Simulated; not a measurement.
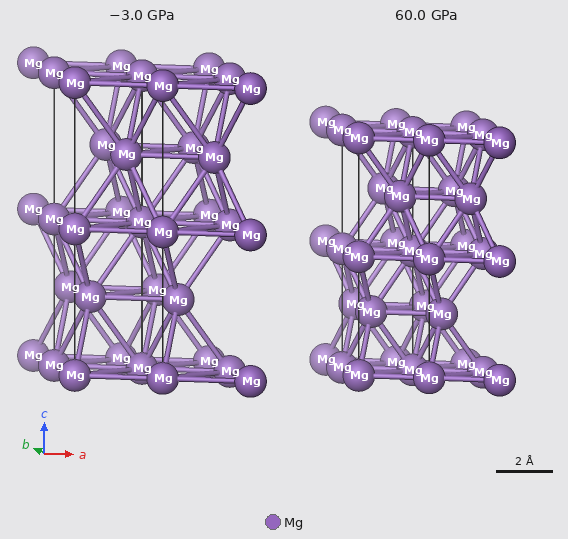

Solid Mg (set up in P6_3/mmc), relaxed (cell and atoms) at several target pressures. The picture shows the first and the last member. The picture is a ball-and-stick view of the cell of the calculation, repeated 2 × 2 × 1 with one cell outlined, seen slightly off an axis.

Computed with an electronic-structure code: DFT PBEsol, scalar-relativistic, plane waves, PAW. (plane-wave cutoff 420 eV; k-point mesh 18 × 18 × 4 at −3.0 to 8.0, 18 × 18 × 6 at 15.0 to 60.0 GPa; occupations gaussian; smearing width 0.1 eV; no spin polarisation; cell and atoms relaxed; force threshold 0.008 eV/Å)

```
pressure (GPa)  volume (Å³/atom)  a (Å)   c (Å)
          −3.0            24.869  3.296  10.573
           0.0            22.580  3.189  10.252
           3.0            21.038  3.114  10.021
           8.0            19.262  3.022   9.740
          15.0            17.595  2.926   9.491
          30.0                 ?      ?       ?
          60.0            12.954  2.642   8.573
```

> Estimate the missing row from the others, and compare with the calculation.

Murnaghan's form V = V₀(1 + B′P/B₀)^(−1/B′), with V₀ = 22.580 Å³ from the row at zero pressure, fits the other rows with B₀ = 37.4 GPa and B′ = 3.36 (largest miss 0.080 Å³). At 30.0 GPa it gives 22.580 × (1 + 3.36 × 30.0/37.4)^(−1/3.36) = 15.303 Å³ per atom. The calculation gives 15.372 Å³/atom (a = 2.797 Å, c = 9.075 Å). The estimate is 0.069 Å³/atom too low. From the first member to the last: Mg–Mg 3.296 → 2.642 Å, Mg–Mg 3.257 → 2.631 Å.

The whole series:

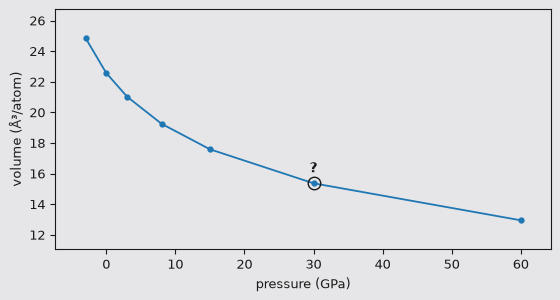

Time and hardware: 7 of the runs behind this (inputs of 4 atoms) took 27 to 34 s of wall time each (median 30 s), on one thread of Intel Xeon Platinum 8488C (Sapphire Rapids). Among them: PBEsol cell relaxation, 34 s. Launch command: `dft run input.yaml --threads 1 --pin off --max-ram 2560MiB --backend cpu --events-out ev --progress --plain --runs-dir out`. The hosts were shared, so the times are rough. The program was a development build.
